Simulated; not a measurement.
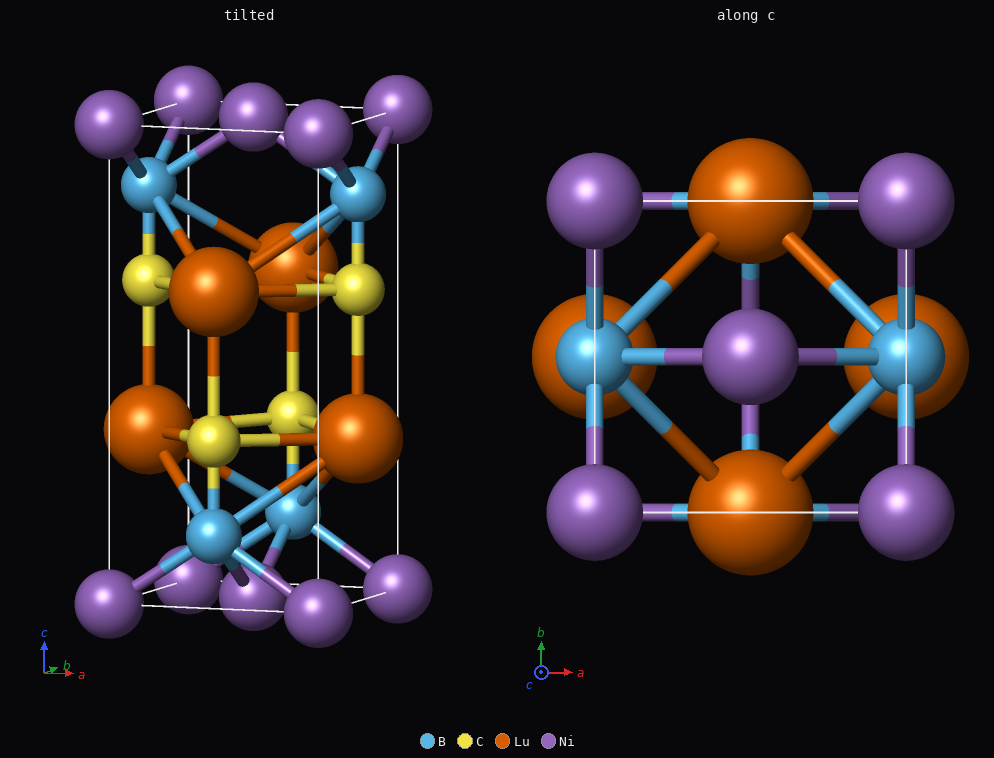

We look at a ball-and-stick model of the crystal slightly off an axis and along the c axis. One conventional unit cell is outlined, and atoms on its boundary appear in each equivalent place.

Q: Work out the formula from the picture.

A: LuNiBC. The cell holds 2 Lu, 2 Ni, 2 B, 2 C, counting shared atoms by their share.

Q: Lattice type?

A: Primitive tetragonal.

Q: Determine the space group.

A: P4/nmm (No. 129), with B on 2c, C on 2c, Lu on 2c and Ni on 2a.

Q: What extended units do the bonds make?

A: The bonds build a three-dimensional framework.

Origin of the cell: a structure listed in the Materials Project. Earlier steps of the study, as a rule a relaxation of our own, may have changed the cell and positions, so they can lie some per cent off the listed ones. It was run through an electronic-structure code as a DFT input.

Time and hardware: the PBE single point behind this (16 atoms in its input) took 1.2 s (wall time) on 8 threads of AMD EPYC 9R45 (Zen 5), with a peak memory of 0.96 GiB. The host was shared, so the time is rough. The program was a development build.
